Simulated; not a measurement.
Crystal: FeN, coordinates from a relaxation at a target pressure of 40 GPa with DFT PBE, scalar-relativistic, plane waves, PAW.

```xyz
8
Lattice="4.0645 0.0000 0.0000 0.0000 4.0645 0.0000 0.0000 0.0000 4.0645" Properties=species:S:1:pos:R:3 pbc="T T T"
Fe    0.0000    0.0000    0.0000
N     1.0161    1.0161    1.0161
Fe    0.0000    2.0322    2.0322
N     1.0161    3.0484    3.0484
Fe    2.0322    0.0000    2.0322
N     3.0484    1.0161    3.0484
Fe    2.0322    2.0322    0.0000
N     3.0484    3.0484    1.0161
```

Q: What does its first Brillouin zone look like, and which path through it is standard?

A: It has a face-centred cubic lattice (cF; extended symbol cF2). The zone is a truncated octahedron in its combinatorial type: 14 faces (6 with 4 edges, 8 with 6 edges), 36 edges, 24 vertices. Path: Γ–X–U | K–Γ–L–W–X.

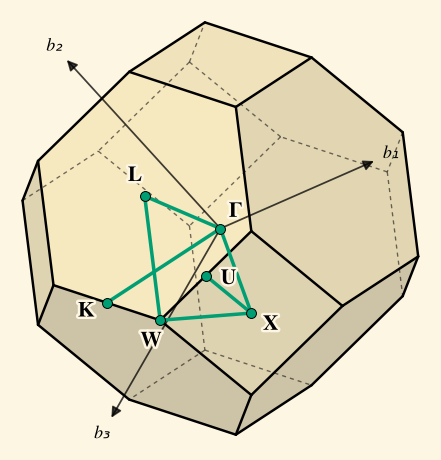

Labels and path follow the convention of Hinuma et al. (2017), as computed by seekpath; the arrows show the directions of the reciprocal primitive vectors b₁, b₂, b₃, in which coordinates are given; lengths include the factor 2π.

```
point   k₁   k₂   k₃  length of k (1/Å)
    Γ    0    0    0              0.000
    X  1/2    0  1/2              1.546
    L  1/2  1/2  1/2              1.339
    W  1/2  1/4  3/4              1.728
    K  3/8  3/8  3/4              1.640
    U  5/8  1/4  5/8              1.640
```

Timing: the run behind this (2 atoms in its input) took 16 s of wall time on one thread (processor not recorded). The program was a development build.
